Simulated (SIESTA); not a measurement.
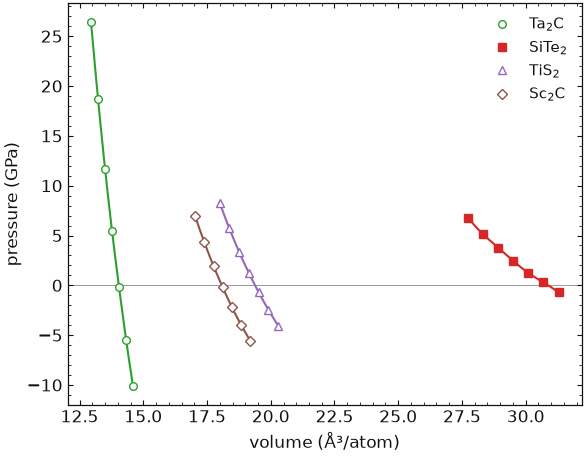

Plotted: pressure against volume, with one curve for each compound, for Sc₂C, SiTe₂, Ta₂C and TiS₂ (all in space group P-3m1 (No. 164)).

Method: DFT in numerical atomic orbitals with pseudopotentials, no spin polarisation; energies at scaled volumes of the given cell, shape and fractions fixed, counted from the fit's minimum, third-order Birch-Murnaghan fit (SIESTA 5.4.2). Level: PBE.

occupations Fermi–Dirac; smearing width 0.05 eV; potentials PseudoDojo 0.4 standard NC.

Settings that differ: Ta2C: k mesh 10×10×6; SiTe2: k mesh 8×8×4; TiS2: k mesh 9×9×5; Sc2C: k mesh 9×9×5.

Tabulate the plotted points.

Ta₂C:
```json
{"volume (Å³/atom)": "12.95", "pressure (GPa)": "26.47"}
{"volume (Å³/atom)": "13.22", "pressure (GPa)": "18.74"}
{"volume (Å³/atom)": "13.50", "pressure (GPa)": "11.72"}
{"volume (Å³/atom)": "13.77", "pressure (GPa)": "5.45"}
{"volume (Å³/atom)": "14.05", "pressure (GPa)": "-0.20"}
{"volume (Å³/atom)": "14.33", "pressure (GPa)": "-5.44"}
{"volume (Å³/atom)": "14.60", "pressure (GPa)": "-10.15"}
```

SiTe₂:
```json
{"volume (Å³/atom)": "27.75", "pressure (GPa)": "6.79"}
{"volume (Å³/atom)": "28.34", "pressure (GPa)": "5.11"}
{"volume (Å³/atom)": "28.93", "pressure (GPa)": "3.77"}
{"volume (Å³/atom)": "29.52", "pressure (GPa)": "2.44"}
{"volume (Å³/atom)": "30.11", "pressure (GPa)": "1.24"}
{"volume (Å³/atom)": "30.70", "pressure (GPa)": "0.29"}
{"volume (Å³/atom)": "31.29", "pressure (GPa)": "-0.71"}
```

TiS₂:
```json
{"volume (Å³/atom)": "17.99", "pressure (GPa)": "8.31"}
{"volume (Å³/atom)": "18.37", "pressure (GPa)": "5.73"}
{"volume (Å³/atom)": "18.76", "pressure (GPa)": "3.37"}
{"volume (Å³/atom)": "19.14", "pressure (GPa)": "1.25"}
{"volume (Å³/atom)": "19.52", "pressure (GPa)": "-0.68"}
{"volume (Å³/atom)": "19.90", "pressure (GPa)": "-2.44"}
{"volume (Å³/atom)": "20.29", "pressure (GPa)": "-4.03"}
```

Sc₂C:
```json
{"volume (Å³/atom)": "17.03", "pressure (GPa)": "6.97"}
{"volume (Å³/atom)": "17.39", "pressure (GPa)": "4.34"}
{"volume (Å³/atom)": "17.75", "pressure (GPa)": "1.95"}
{"volume (Å³/atom)": "18.12", "pressure (GPa)": "-0.21"}
{"volume (Å³/atom)": "18.48", "pressure (GPa)": "-2.21"}
{"volume (Å³/atom)": "18.84", "pressure (GPa)": "-3.99"}
{"volume (Å³/atom)": "19.20", "pressure (GPa)": "-5.59"}
```

Note: short basis over semicore shells (Ta2C); the atomic fractions, and in a volume scan the shape, are frozen while scaling, which makes layered, chain and framework solids too stiff.

Time and hardware: 4 timed runs behind this (PBE equation of state; inputs of 3 atoms) took 3.4 to 12 min of wall time each, on one thread of Arm Neoverse V2. The hosts were shared, so the times are rough.
